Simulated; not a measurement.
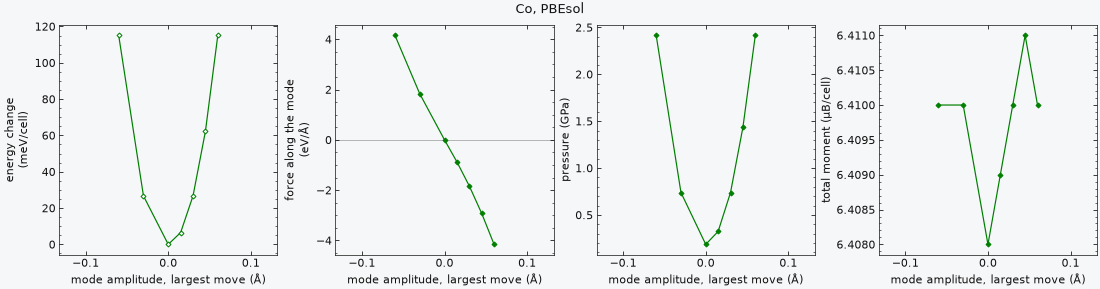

The picture above shows the energy change, force along the mode, pressure and total moment against mode amplitude for Co, space group P6_3/mmc (No. 194).

Starting cell:
```
CELL_PARAMETERS angstrom
2.45521 0.00000 0.00000
-1.22761 2.12628 0.00000
0.00000 0.00000 7.96484
ATOMIC_POSITIONS crystal
Co 0.00000 0.00000 0.00000
Co 0.33333 0.66667 0.25000
Co 0.00000 0.00000 0.50000
Co 0.66667 0.33333 0.75000
```

Displacement pattern for amplitude 1 (x, y, z for each atom, in the order of the cell):
```json
{"atom": "Co1", "x": "0.00", "y": "0.00", "z": "1.00"}
{"atom": "Co2", "x": "0.00", "y": "0.00", "z": "-1.00"}
{"atom": "Co3", "x": "0.00", "y": "0.00", "z": "1.00"}
{"atom": "Co4", "x": "0.00", "y": "0.00", "z": "-1.00"}
```

Method: a normal mode of the cell frozen into a crystal at growing amplitude, by plane-wave density functional theory with PAW datasets, free energies less that of the undisturbed cell, pressure positive in compression; scalar-relativistic. Level: PBEsol, collinear spin.

wave cutoff 420 eV; k mesh 24×24×6; occupations Gaussian; smearing width 0.15 eV; k shift (0, 0, 0) (mesh steps); start relaxed.

The points at mode amplitude −0.09, −0.03, 0.06 and 0.12 follow from computed ones by symmetry.

The points at mode amplitude −0.120 Å, −0.090 Å, 0.075 Å, 0.090 Å, 0.105 Å and 0.120 Å are left out of the plot. What values does the calculation give there?

| mode amplitude, largest move (Å) | energy change (meV/cell) | force along the mode (eV/Å) | pressure (GPa) | total moment (μB/cell) |
| --- | --- | --- | --- | --- |
| −0.120 | 541.8 | 10.4 | 9.385 | 6.388 |
| −0.090 | 281.6 | 7.0 | 5.272 | 6.403 |
| 0.075 | 187.6 | −5.5 | 3.692 | 6.407 |
| 0.090 | 281.6 | −7.0 | 5.272 | 6.403 |
| 0.105 | 399.0 | −8.7 | 7.166 | 6.396 |
| 0.120 | 541.8 | −10.4 | 9.385 | 6.388 |

Note: state may not be the lowest.

Timing: 9 of the runs behind this (PBEsol single point; inputs of 4 atoms) needed 22 to 67 s of wall time each (median 24 s), on 1 to 2 threads of AMD EPYC 7R43 (Zen 3) or AMD EPYC 9R45 (Zen 5). Launch command of the longest: `dft run input.yaml --threads 1 --pin off --max-ram 2560MiB --backend cpu --events-out ev --progress --plain --runs-dir out`. The hosts were shared, and the program was a development build.
